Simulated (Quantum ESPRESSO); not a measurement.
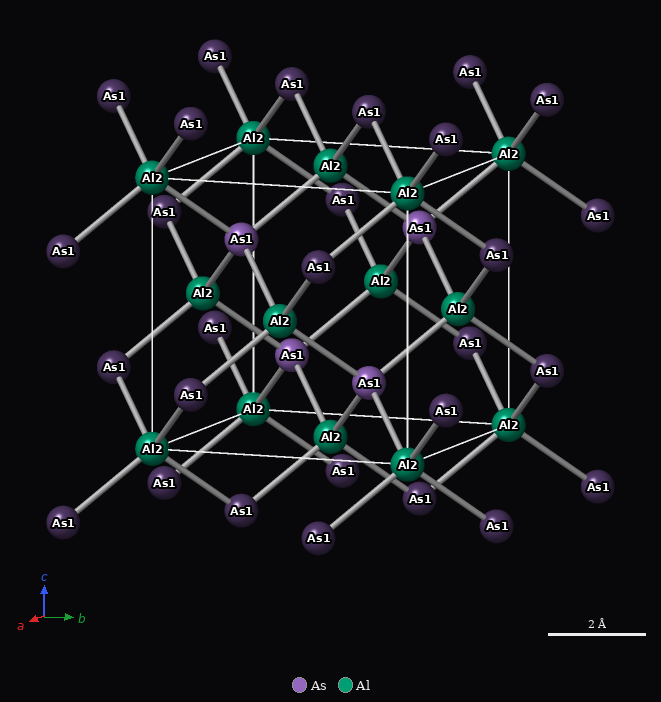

The input geometry (ball-and-stick view of the cell 4 times as large as that of the calculation, set on its symmetry axes, seen slightly off an axis; neighbours outside the cell are drawn fainter; atoms are numbered from 1 in the order of the input). An atom can appear more than once, as a periodic image. Near neighbours in the periodic cell (some may lie outside the picture): As has 4 Al at 2.45 Å; Al has 4 As at 2.45 Å.

AlAs: band-structure run (part 1 of 2)

System: AlAs (F-43m, 2 atoms in the cell).
Method: Kohn-Sham DFT of a periodic cell, BEEF-vdW, PseudoDojo 0.4.1 SR PBE standard, no spin polarisation (Quantum ESPRESSO 7.5).

The structure derives from an entry of the Crystallography Open Database.

Input file:
```
&CONTROL
  calculation = 'scf'
  prefix = 'pwscf'
  outdir = './tmp'
  pseudo_dir = './pseudo'
  tprnfor = .true.
  tstress = .true.
  disk_io = 'low'
/
&SYSTEM
  ibrav = 0
  nat = 2
  ntyp = 2
  ecutwfc = 84
  nbnd = 15
  input_dft = 'beef-vdw'
  occupations = 'smearing'
  smearing = 'fd'
  degauss = 0.00367493
/
&ELECTRONS
  conv_thr = 4d-10
  electron_maxstep = 120
  mixing_beta = 0.5
/
ATOMIC_SPECIES
As    74.9216 As.upf
Al    26.9815 Al.upf
CELL_PARAMETERS bohr
   0.0000000000    5.3486808231    5.3486808231
   5.3486808231    0.0000000000    5.3486808231
   5.3486808231    5.3486808231    0.0000000000
ATOMIC_POSITIONS bohr
As     8.0230212347    8.0230212347    8.0230212347
Al     0.0000000000    0.0000000000    0.0000000000
K_POINTS automatic
8 8 8 0 0 0
```

File bands.in:
```
&CONTROL
  calculation = 'bands'
  prefix = 'pwscf'
  outdir = './tmp'
  pseudo_dir = './pseudo'
  disk_io = 'low'
  verbosity = 'high'
/
&SYSTEM
  ibrav = 0
  nat = 2
  ntyp = 2
  ecutwfc = 84
  nbnd = 15
  input_dft = 'beef-vdw'
  occupations = 'smearing'
  smearing = 'fd'
  degauss = 0.00367493
/
&ELECTRONS
  conv_thr = 1d-08
  electron_maxstep = 120
  mixing_beta = 0.5
  diago_full_acc = .true.
/
ATOMIC_SPECIES
As    74.9216 As.upf
Al    26.9815 Al.upf
CELL_PARAMETERS bohr
   0.0000000000    5.3486808231    5.3486808231
   5.3486808231    0.0000000000    5.3486808231
   5.3486808231    5.3486808231    0.0000000000
ATOMIC_POSITIONS bohr
As     8.0230212347    8.0230212347    8.0230212347
Al     0.0000000000    0.0000000000    0.0000000000
K_POINTS crystal
60
 0.0000000000  0.0000000000  0.0000000000 1
 0.0625000000  0.0000000000  0.0625000000 1
 0.1250000000  0.0000000000  0.1250000000 1
 0.1875000000  0.0000000000  0.1875000000 1
 0.2500000000  0.0000000000  0.2500000000 1
 0.3125000000  0.0000000000  0.3125000000 1
 0.3750000000  0.0000000000  0.3750000000 1
 0.4375000000  0.0000000000  0.4375000000 1
 0.5000000000  0.0000000000  0.5000000000 1
 0.5000000000  0.0625000000  0.5625000000 1
 0.5000000000  0.1250000000  0.6250000000 1
 0.5000000000  0.1875000000  0.6875000000 1
 0.5000000000  0.2500000000  0.7500000000 1
 0.4375000000  0.3125000000  0.7500000000 1
 0.3750000000  0.3750000000  0.7500000000 1
 0.3375000000  0.3375000000  0.6750000000 1
 0.3000000000  0.3000000000  0.6000000000 1
 0.2625000000  0.2625000000  0.5250000000 1
 0.2250000000  0.2250000000  0.4500000000 1
 0.1875000000  0.1875000000  0.3750000000 1
 0.1500000000  0.1500000000  0.3000000000 1
 0.1125000000  0.1125000000  0.2250000000 1
 0.0750000000  0.0750000000  0.1500000000 1
 0.0375000000  0.0375000000  0.0750000000 1
 0.0000000000  0.0000000000  0.0000000000 1
 0.0625000000  0.0625000000  0.0625000000 1
 0.1250000000  0.1250000000  0.1250000000 1
 0.1875000000  0.1875000000  0.1875000000 1
 0.2500000000  0.2500000000  0.2500000000 1
 0.3125000000  0.3125000000  0.3125000000 1
 0.3750000000  0.3750000000  0.3750000000 1
 0.4375000000  0.4375000000  0.4375000000 1
 0.5000000000  0.5000000000  0.5000000000 1
 0.5250000000  0.4500000000  0.5250000000 1
 0.5500000000  0.4000000000  0.5500000000 1
 0.5750000000  0.3500000000  0.5750000000 1
 0.6000000000  0.3000000000  0.6000000000 1
 0.6250000000  0.2500000000  0.6250000000 1
 0.5833333333  0.2500000000  0.6666666667 1
 0.5416666667  0.2500000000  0.7083333333 1
 0.5000000000  0.2500000000  0.7500000000 1
 0.5000000000  0.2857142857  0.7142857143 1
 0.5000000000  0.3214285714  0.6785714286 1
 0.5000000000  0.3571428571  0.6428571429 1
 0.5000000000  0.3928571429  0.6071428571 1
 0.5000000000  0.4285714286  0.5714285714 1
 0.5000000000  0.4642857143  0.5357142857 1
 0.5000000000  0.5000000000  0.5000000000 1
 0.4821428571  0.4821428571  0.5357142857 1
 0.4642857143  0.4642857143  0.5714285714 1
 0.4464285714  0.4464285714  0.6071428571 1
 0.4285714286  0.4285714286  0.6428571429 1
 0.4107142857  0.4107142857  0.6785714286 1
 0.3928571429  0.3928571429  0.7142857143 1
 0.3750000000  0.3750000000  0.7500000000 1
 0.6250000000  0.2500000000  0.6250000000 1
 0.5937500000  0.1875000000  0.5937500000 1
 0.5625000000  0.1250000000  0.5625000000 1
 0.5312500000  0.0625000000  0.5312500000 1
 0.5000000000  0.0000000000  0.5000000000 1
```

Command:
```bash
OMP_NUM_THREADS=1 pw.x -in pw.in > pw.out
OMP_NUM_THREADS=1 pw.x -in bands.in > bands.out
```

Output:
```
This program is part of the open-source Quantum ESPRESSO suite
     for quantum simulation of materials; please cite
         "P. Giannozzi et al., J. Phys.:Condens. Matter 21 395502 (2009);
         "P. Giannozzi et al., J. Phys.:Condens. Matter 29 465901 (2017);
         "P. Giannozzi et al., J. Chem. Phys. 152 154105 (2020);
          URL
     in publications or presentations arising from this work. More details at

     **************************************************************************
     Initializing libbeef V0.1.2 with the BEEF-vdW functional.
     Citation: Wellendorff et al., PRB 85, 235149 (2012).
     **************************************************************************

     IMPORTANT: XC functional enforced from input :
     Exchange-correlation= BEEF-VDW
                           (   1   4  43  14   2   0   0)
     Any further DFT definition will be discarded
     Please, verify this is what you really want

     Message from routine setup:
     using ibrav=0 with symmetry is DISCOURAGED, use correct ibrav instead

     G-vector sticks info
     --------------------
     sticks:   dense  smooth     PW     G-vecs:    dense   smooth      PW
     Sum        1333    1333    379                31879    31879    5029

     Using Slab Decomposition

     bravais-lattice index     =            0
     lattice parameter (alat)  =       7.5642  a.u.
     unit-cell volume          =     306.0343 (a.u.)^3
     number of atoms/cell      =            2
     number of atomic types    =            2
     number of electrons       =        18.00
     number of Kohn-Sham states=           15
     kinetic-energy cutoff     =      84.0000  Ry
     charge density cutoff     =     336.0000  Ry
     scf convergence threshold =      4.0E-10
     mixing beta               =       0.5000
     number of iterations used =            8  plain     mixing
     Exchange-correlation= BEEF-VDW
                           (   1   4  43  14   2   0   0)

     celldm(1)=   7.564177  celldm(2)=   0.000000  celldm(3)=   0.000000
     celldm(4)=   0.000000  celldm(5)=   0.000000  celldm(6)=   0.000000

     crystal axes: (cart. coord. in units of alat)
               a(1) = (   0.000000   0.707107   0.707107 )
               a(2) = (   0.707107   0.000000   0.707107 )
               a(3) = (   0.707107   0.707107   0.000000 )

     reciprocal axes: (cart. coord. in units 2 pi/alat)
               b(1) = ( -0.707107  0.707107  0.707107 )
               b(2) = (  0.707107 -0.707107  0.707107 )
               b(3) = (  0.707107  0.707107 -0.707107 )

     PseudoPot. # 1 for As read from file:
     As.upf
     Pseudo is Norm-conserving + core correction, Zval = 15.0
     Generated using ONCVPSP code by D. R. Hamann
     Using radial grid of 1358 points,  6 beta functions with:
                l(1) =   0
                l(2) =   0
                l(3) =   1
                l(4) =   1
                l(5) =   2
                l(6) =   2

     PseudoPot. # 2 for Al read from file:
     Al.upf
     Pseudo is Norm-conserving + core correction, Zval =  3.0
     Generated using ONCVPSP code by D. R. Hamann
     Using radial grid of 1876 points,  6 beta functions with:
                l(1) =   0
                l(2) =   0
                l(3) =   1
                l(4) =   1
                l(5) =   2
                l(6) =   2

     atomic species   valence    mass     pseudopotential
     As               15.00    74.92160     As( 1.00)
     Al                3.00    26.98150     Al( 1.00)

     24 Sym. Ops. (no inversion) found

   Cartesian axes

     site n.     atom                  positions (alat units)
         1        As     tau(   1) = (   1.0606602   1.0606602   1.0606602  )
         2        Al     tau(   2) = (   0.0000000   0.0000000   0.0000000  )

     number of k points=    29  Fermi-Dirac smearing, width (Ry)=  0.0037
                       cart. coord. in units 2pi/alat
        k(    1) = (   0.0000000   0.0000000   0.0000000), wk =   0.0039062
        k(    2) = (   0.0883883   0.0883883  -0.0883883), wk =   0.0312500
        k(    3) = (   0.1767767   0.1767767  -0.1767767), wk =   0.0312500
        k(    4) = (   0.2651650   0.2651650  -0.2651650), wk =   0.0312500
        k(    5) = (  -0.3535534  -0.3535534   0.3535534), wk =   0.0156250
        k(    6) = (   0.1767767   0.0000000   0.0000000), wk =   0.0234375
        k(    7) = (   0.2651650   0.0883883  -0.0883883), wk =   0.0937500
        k(    8) = (   0.3535534   0.1767767  -0.1767767), wk =   0.0937500
        k(    9) = (  -0.2651650  -0.4419417   0.4419417), wk =   0.0937500
        k(   10) = (  -0.1767767  -0.3535534   0.3535534), wk =   0.0937500
        k(   11) = (  -0.0883883  -0.2651650   0.2651650), wk =   0.0937500
        k(   12) = (   0.0000000  -0.1767767   0.1767767), wk =   0.0468750
        k(   13) = (   0.3535534   0.0000000   0.0000000), wk =   0.0234375
        k(   14) = (   0.4419417   0.0883883  -0.0883883), wk =   0.0937500
        k(   15) = (  -0.1767767  -0.5303301   0.5303301), wk =   0.0937500
        k(   16) = (  -0.0883883  -0.4419417   0.4419417), wk =   0.0937500
        k(   17) = (   0.0000000  -0.3535534   0.3535534), wk =   0.0468750
        k(   18) = (   0.5303301  -0.0000000   0.0000000), wk =   0.0234375
        k(   19) = (  -0.0883883  -0.6187184   0.6187184), wk =   0.0937500
        k(   20) = (   0.0000000  -0.5303301   0.5303301), wk =   0.0468750
        k(   21) = (  -0.7071068   0.0000000   0.0000000), wk =   0.0117188
        k(   22) = (   0.3535534   0.1767767   0.0000000), wk =   0.0937500
        k(   23) = (  -0.2651650  -0.4419417   0.6187184), wk =   0.1875000
        k(   24) = (  -0.1767767  -0.3535534   0.5303301), wk =   0.0937500
        k(   25) = (  -0.1767767  -0.5303301   0.7071068), wk =   0.0937500
        k(   26) = (  -0.0883883  -0.4419417   0.6187184), wk =   0.1875000
        k(   27) = (   0.0000000  -0.3535534   0.5303301), wk =   0.0937500
        k(   28) = (  -0.7071068   0.1767767  -0.0000000), wk =   0.0468750
        k(   29) = (  -0.7071068   0.3535534   0.0000000), wk =   0.0234375

     Dense  grid:    31879 G-vectors     FFT dimensions: (  45,  45,  45)

     Initial potential from superposition of free atoms

     starting charge      17.9973, renormalised to      18.0000

     %%%%%%%%%%%%%%%%%%%%%%%%%%%%%%%%%%%%%%%%%%%%%%%%%%%%%%%%%%%%%%%%%%%%%%%%
     %                                                                      %
     % You are using vdW-DF, which was implemented by the Thonhauser group. %
     % Please cite the following two papers that made this development      %
     % possible and the two reviews that describe the various versions:     %
     %                                                                      %
     %   T. Thonhauser et al., PRL 115, 136402 (2015).                      %
     %   T. Thonhauser et al., PRB 76, 125112 (2007).                       %
     %   K. Berland et al., Rep. Prog. Phys. 78, 066501 (2015).             %
     %   D.C. Langreth et al., J. Phys.: Condens. Matter 21, 084203 (2009). %
     %                                                                      %
     % If you are calculating stress with vdW-DF, please also cite:         %
     %                                                                      %
     %   R. Sabatini et al., J. Phys.: Condens. Matter 24, 424209 (2012).   %
     %                                                                      %
     %%%%%%%%%%%%%%%%%%%%%%%%%%%%%%%%%%%%%%%%%%%%%%%%%%%%%%%%%%%%%%%%%%%%%%%%
```

Cost: the BEEF-vdW band structure behind this (2 atoms in its input) took 2.7 min (wall time) on one thread of Intel Xeon 6985P-C (Granite Rapids). The host was shared with other jobs, which can slow a run.
